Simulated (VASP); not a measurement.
**Two runs on AlGaN$_{2}$**

System: AlGaN$_{2}$ (P-4m2, 4 atoms in the cell).
Method of run 1: Kohn-Sham DFT of a periodic cell, PBE, VASP PAW PBE potentials, recommended, no spin polarisation (VASP 6.6.1).

The structure derives from a Materials Project entry. 

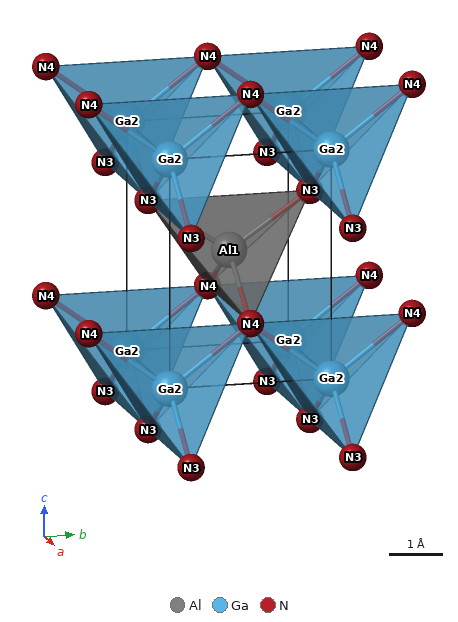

Figure 1. The input geometry (polyhedral view of the cell of the calculation, seen slightly off an axis; polyhedra are completed across the faces of the cell; atoms are numbered from 1 in the order of the input).

INCAR, run 1:
```
PREC = Accurate
ENCUT = 520
EDIFF = 1E-6
ISMEAR = 0
SIGMA = 0.01
LREAL = False
LASPH = True
NELM = 100
ALGO = Normal
ISIF = 2
LWAVE = False
LCHARG = False
GGA = PE
NBANDS = 21
```

KPOINTS, run 1:
```
regular mesh
0
Gamma
  8 8 6
```

POSCAR, run 1:
```
AlGaN2
1.0
    3.1682734786      0.0000000000      0.0000000000
    0.0000000000      3.1682734786      0.0000000000
    0.0000000000      0.0000000000      4.4631407452
Al Ga N
1 1 2
Direct
    0.5000000000      0.5000000000      0.5000000000
    0.0000000000      0.0000000000      0.0000000000
    0.5000000000      0.0000000000      0.7382749166
    0.0000000000      0.5000000000      0.2617250834
```

Launched with:
```bash
cat potpaw_PBE.64/Al/POTCAR potpaw_PBE.64/Ga_d/POTCAR potpaw_PBE.64/N/POTCAR > POTCAR
mpirun -np 1 vasp_std > vasp.out
```

Hardware: 1 thread of Intel Xeon (Granite Rapids), 64 GiB of memory available, shared host.

OSZICAR and lines of OUTCAR (run 1):
```
N       E                     dE             d eps       ncg     rms          rms(c)
DAV:   1     0.182948982410E+03    0.18295E+03   -0.12941E+04  2773   0.182E+03
DAV:   2    -0.879102136491E+01   -0.19174E+03   -0.17908E+03  2776   0.424E+02
DAV:   3    -0.307702579981E+02   -0.21979E+02   -0.21703E+02  2959   0.112E+02
DAV:   4    -0.313983790508E+02   -0.62812E+00   -0.62698E+00  3047   0.204E+01
DAV:   5    -0.314116979752E+02   -0.13319E-01   -0.13317E-01  2913   0.281E+00    0.115E+01
DAV:   6    -0.269481669933E+02    0.44635E+01   -0.14190E+01  3936   0.490E+01    0.378E+00
DAV:   7    -0.270088898105E+02   -0.60723E-01   -0.10843E+00  2610   0.878E+00    0.276E+00
DAV:   8    -0.270099051015E+02   -0.10153E-02   -0.18649E-01  3364   0.485E+00    0.120E+00
DAV:   9    -0.269917114023E+02    0.18194E-01   -0.47813E-02  3608   0.333E+00    0.441E-01
DAV:  10    -0.269916410261E+02    0.70376E-04   -0.69144E-03  2916   0.582E-01    0.939E-02
DAV:  11    -0.269918295970E+02   -0.18857E-03   -0.42320E-04  3444   0.247E-01    0.283E-02
DAV:  12    -0.269918420666E+02   -0.12470E-04   -0.48453E-05  3320   0.872E-02    0.135E-02
DAV:  13    -0.269918448102E+02   -0.27436E-05   -0.60671E-06  2901   0.204E-02    0.582E-03
DAV:  14    -0.269918447499E+02    0.60339E-07   -0.44374E-07  1655   0.502E-03
   1 F= -.26991845E+02 E0= -.26991845E+02  d E =-.644651E-68
[... from OUTCAR:]
  free energy    TOTEN  =       -26.99184475 eV
  energy without entropy =      -26.99184475  energy(sigma->0) =      -26.99184475
 E-fermi :   5.5035     XC(G=0): -11.2033     alpha+bet :-14.2533
  free  energy   TOTEN  =       -26.9918447499 eV
  energy  without entropy=      -26.9918447499  energy(sigma->0) =      -26.99184475
```

The input of run 2 differs as follows (lines with − go, lines with + come):
```diff
-SIGMA = 0.01
+SIGMA = 0.1
-ALGO = Normal
+ALGO = Fast
-LCHARG = False
+LCHARG = True
+LELF = True
+LVHAR = True
-  8 8 6
+  6 6 4
-    3.1682734786      0.0000000000      0.0000000000
-    0.0000000000      3.1682734786      0.0000000000
-    0.0000000000      0.0000000000      4.4631407452
+    3.1408770487      0.0000000000      0.0000000000
+    0.0000000000      3.1408770487      0.0000000000
+    0.0000000000      0.0000000000      4.4238379400
-    0.5000000000      0.0000000000      0.7382749166
-    0.0000000000      0.5000000000      0.2617250834
+    0.5000000000      0.0000000000      0.7382648100
+    0.0000000000      0.5000000000      0.2617351900
```

How does run 2 compare with run 1?

With the same functional and potentials, run 2 lies 5.0 meV per atom higher (other lines of the input change too). The gap on the mesh goes from 2.65 to 2.84 eV. The pressure goes from −0.08 to 4.94 GPa. The volume per atom goes from 11.20 to 10.91 Å³. The SCF takes 15 iterations against 14. The irreducible k-points go from 60 to 30. The plane waves at Γ go from 1229.0 to 1208.0. On the same kind of shared host run 2 took about 0.69 times as long.

OSZICAR and lines of OUTCAR (run 2):
```
N       E                     dE             d eps       ncg     rms          rms(c)
DAV:   1     0.178490213368E+03    0.17849E+03   -0.13288E+04  1395   0.182E+03
DAV:   2    -0.977537185766E+01   -0.18827E+03   -0.17586E+03  1378   0.421E+02
DAV:   3    -0.308944346655E+02   -0.21119E+02   -0.20887E+02  1458   0.110E+02
DAV:   4    -0.314812453668E+02   -0.58681E+00   -0.58584E+00  1541   0.199E+01
DAV:   5    -0.314923702842E+02   -0.11125E-01   -0.11124E-01  1469   0.261E+00    0.117E+01
RMM:   6    -0.269210440848E+02    0.45713E+01   -0.85633E+00  1733   0.169E+01    0.365E+00
RMM:   7    -0.269889124882E+02   -0.67868E-01   -0.13328E+00  1921   0.822E+00    0.264E+00
RMM:   8    -0.269794827195E+02    0.94298E-02   -0.10390E-01  1887   0.268E+00    0.525E-01
RMM:   9    -0.269720124441E+02    0.74703E-02   -0.32179E-02  2054   0.118E+00    0.219E-01
RMM:  10    -0.269723782327E+02   -0.36579E-03   -0.12233E-02  1893   0.593E-01    0.155E-01
RMM:  11    -0.269720192772E+02    0.35896E-03   -0.19256E-03  1961   0.364E-01    0.552E-02
RMM:  12    -0.269720347421E+02   -0.15465E-04   -0.27675E-04  2038   0.138E-01    0.288E-02
RMM:  13    -0.269720195001E+02    0.15242E-04   -0.94198E-05  1955   0.667E-02    0.304E-03
RMM:  14    -0.269720211996E+02   -0.16995E-05   -0.17972E-05  1973   0.331E-02    0.307E-03
RMM:  15    -0.269720214814E+02   -0.28179E-06   -0.37712E-06  1516   0.161E-02
   1 F= -.26972021E+02 E0= -.26972021E+02  d E =-.180959E-13
[... from OUTCAR:]
  free energy    TOTEN  =       -26.97202148 eV
  energy without entropy =      -26.97202148  energy(sigma->0) =      -26.97202148
 E-fermi :   6.1429     XC(G=0): -11.3303     alpha+bet :-14.6318
  free  energy   TOTEN  =       -26.9720214814 eV
  energy  without entropy=      -26.9720214814  energy(sigma->0) =      -26.97202148
```

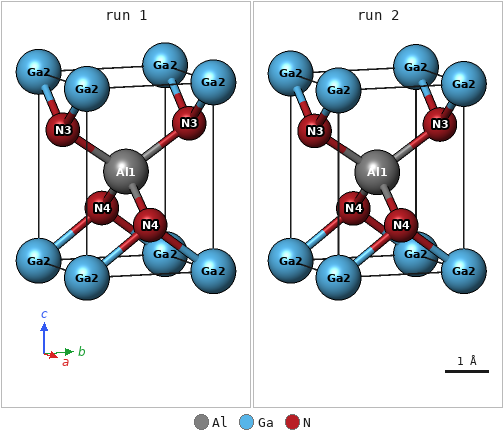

Figure 2. The two input geometries at one scale (ball-and-stick view of the cell of the calculation, seen slightly off an axis). No atom moves by more than 0.005 Å relative to the cell. The drawn cell changes as follows: a = b 3.168 → 3.141 Å (−0.9 %), c 4.463 → 4.424 Å (−0.9 %); the volume changes by −2.6 %. Among the contacts that change: Ga2–N3 1.968 → 1.951 Å, Al1–N3 1.908 → 1.891 Å.

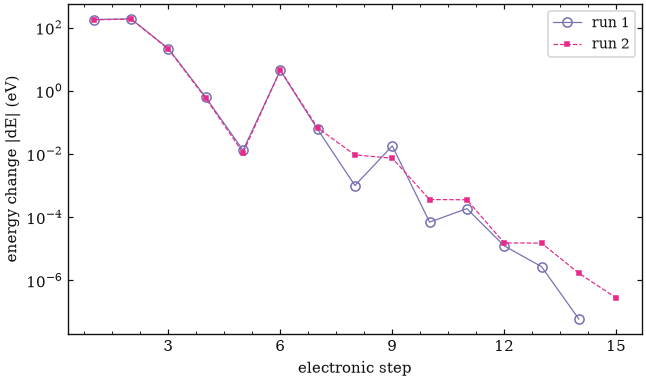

Figure 3. Convergence of the two runs: energy change |dE| against the electronic step. Run 1 takes 14 steps in all, and run 2 takes 15.

The two runs side by side:

| quantity | run 1 | run 2 |
| --- | --- | --- |
| outcome | converged | converged |
| free energy per atom (eV) | −6.7480 | −6.7430 |
| gap on the mesh (eV) | 2.65 | 2.84 |
| pressure (GPa) | −0.08 | 4.94 |
| volume per atom (Å³) | 11.20 | 10.91 |
| largest force (eV/Å) | 0.023 | 0.020 |
| SCF iterations | 14 | 15 |
| irreducible k-points | 60 | 30 |
| plane waves at Γ | 1229 | 1208 |

Timing: of two timed runs behind this (PBE single point; inputs of 4 atoms), the shorter took 11 s of wall time and the longer 16 s, on one MPI rank of Intel Xeon 6975P-C (Granite Rapids). The machines were shared, so the times are rough.
